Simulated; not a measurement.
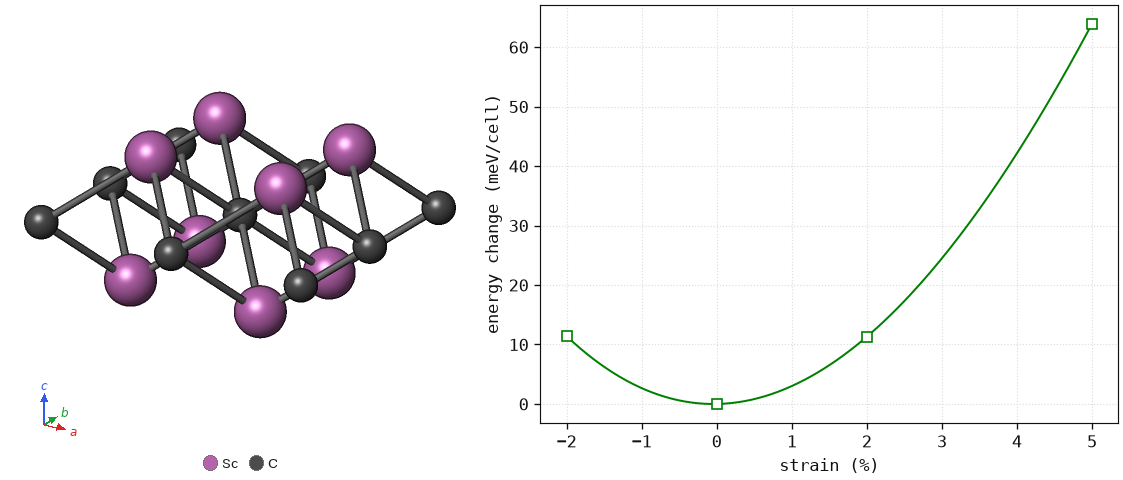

Method: a free-standing sheet under strain in its plane, atoms relaxed at each strain, energy counts from the given unstrained cell, the sheet is isolated along c, plane waves with PAW datasets, Γ-centred k mesh. Level: PBE with D3(BJ), no spin polarisation.

| setting | value |
| --- | --- |
| wave cutoff | 420 eV |
| k mesh | 15×15×1 |
| occupations | Gaussian |
| smearing width | 0.1 eV |
| boundary | isolated |
| strain kind | along x |

The given structure:
```yaml
crystal:
  lattice:
    - [3.28420, 0.00000, 0.00000]
    - [-1.64210, 2.84420, 0.00000]
    - [0.00000, 0.00000, 30.92320]
  atoms:
    - { symbol: Sc, position: [0.33333, 0.66667, 0.46058] }
    - { symbol: C, position: [0.00000, 0.00000, 0.50000] }
    - { symbol: Sc, position: [0.66667, 0.33333, 0.53942] }
```

Caption: Energy change against strain for Sc₂C (a slab or sheet, periodic in two directions). The slab (repeated in the plane, vacuum cut away) is drawn beside the plot.

The energy rises on both sides of the starting structure, which is therefore the lowest of these points. The energy change is 11.4 meV/cell at strain −2 % and 63.9 meV/cell at 5 %; the lowest computed point is at strain 0 % (0.0 meV/cell), and no other minimum shows.

Limits of the calculation: xc potential rough in thin density.

Input of one of the runs behind the figure:
```
crystal:
  lattice:
    - [3.3498859964, 0.0, 0.0]
    - [-1.6749429982, 2.8442023261, 0.0]
    - [0.0, 0.0, 30.9232413673]
  atoms:
    - { symbol: Sc, position: [0.3333333333, 0.6666666667, 0.4605818299] }
    - { symbol: C, position: [0.0, 0.0, 0.5] }
    - { symbol: Sc, position: [0.6666666667, 0.3333333333, 0.5394181701] }
  periodic: [true, true, false]
basis:
  ecutwfc: 420
kpoints:
  mp_grid: { grid: [15, 15, 1] }
  band_path:
    path:
      - [0, 0, 0]
      - [0.5, 0, 0]
      - [0.3333333333333, 0.3333333333333, 0]
      - [0, 0, 0]
    npoints: 8
hamiltonian:
  xc: pbe
  dispersion: d3bj
scf:
  occupations: { method: gaussian, width: 0.1 }
output:
  forces: true
  stress: true
  eigenvalues: true
  write_density: true
  write_potential: true
  elf: true
  volumetric_format: npy
relax:
  adjacent_minimum: "off"
  f_tol: 0.01
  max_steps: 40
```

Launched with:
```bash
dft run input.yaml --threads 1 --pin off --max-ram 3072MiB --backend cpu --events-out ev --progress --plain --runs-dir out
```

Wall times with 3 atoms in the input: PBE+D3(BJ) cell relaxation, 57 s; PBE+D3(BJ) relaxation (3 runs), 78 s to 1.7 min each. They ran on one thread (processor not recorded). The times give a sense of scale, and aren't a controlled comparison. The program was a development build.
